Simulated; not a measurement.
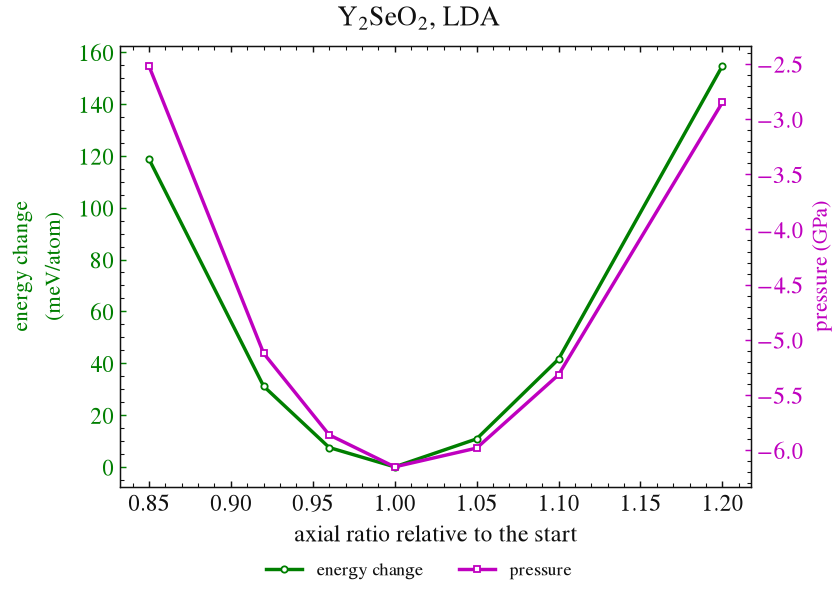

The figure shows the energy change and pressure against relative axial ratio for Y₂SeO₂, space group P-3m1 (No. 164).

Starting cell:
```xyz
5
Lattice="3.8306 0.0000 0.0000 -1.9153 3.3174 0.0000 0.0000 0.0000 6.7995" Properties=species:S:1:pos:R:3 pbc="T T T"
Y     0.0000    2.2116    1.9787
Y     1.9153    1.1058    4.8208
Se    0.0000    0.0000    0.0000
O     0.0000    2.2116    4.2541
O     1.9153    1.1058    2.5454
```

How it was computed, with an electronic-structure code: deformation of a crystal at fixed volume, lengths along the axis scaled against those across it, fractional coordinates fixed, by plane-wave density functional theory with PAW datasets, free energies less that of the undisturbed cell, pressure positive in compression; scalar-relativistic. Level: LDA, no spin polarisation.

- wave cutoff: 420 eV
- k mesh: 9×9×6
- occupations: Gaussian
- smearing width: 0.05 eV
- k shift: (0, 0, 0) (mesh steps)
- start: as given
- path: axial
- axis direction: (0, 0, 1) (Cartesian unit vector)

Where is the energy change lowest, and are there other minima?

The lowest computed point is at relative axial ratio 1.00 (0 meV/atom), in a single well.

Read off the course of the pressure.

It goes from −2.519 GPa at relative axial ratio 0.85 to −2.850 GPa at 1.20, not monotonically, with a low of −6.151 GPa at 1.00.

Note: odd k mesh can miss points on the zone edge; reference crystal is not relaxed; the atomic fractions, and in a volume scan the shape, are frozen while scaling, which makes layered, chain and framework solids too stiff.

The computed values:

| axial ratio relative to the start | energy change (meV/atom) | pressure (GPa) |
| --- | --- | --- |
| 0.85 | 119 | −2.519 |
| 0.92 | 31 | −5.122 |
| 0.96 | 7 | −5.861 |
| 1.00 | 0 | −6.151 |
| 1.05 | 11 | −5.981 |
| 1.10 | 42 | −5.317 |
| 1.20 | 155 | −2.850 |

Cost: 7 of the runs behind this (LDA single point; inputs of 5 atoms) took 15 to 22 s of wall time each (median 17 s), on one thread of Arm Neoverse N1. Launch command: `dft run input.yaml --threads 1 --pin off --max-ram 1228MiB --backend cpu --events-out ev --progress --plain --runs-dir out`. The hosts were shared, so the times are rough. The program was a development build.
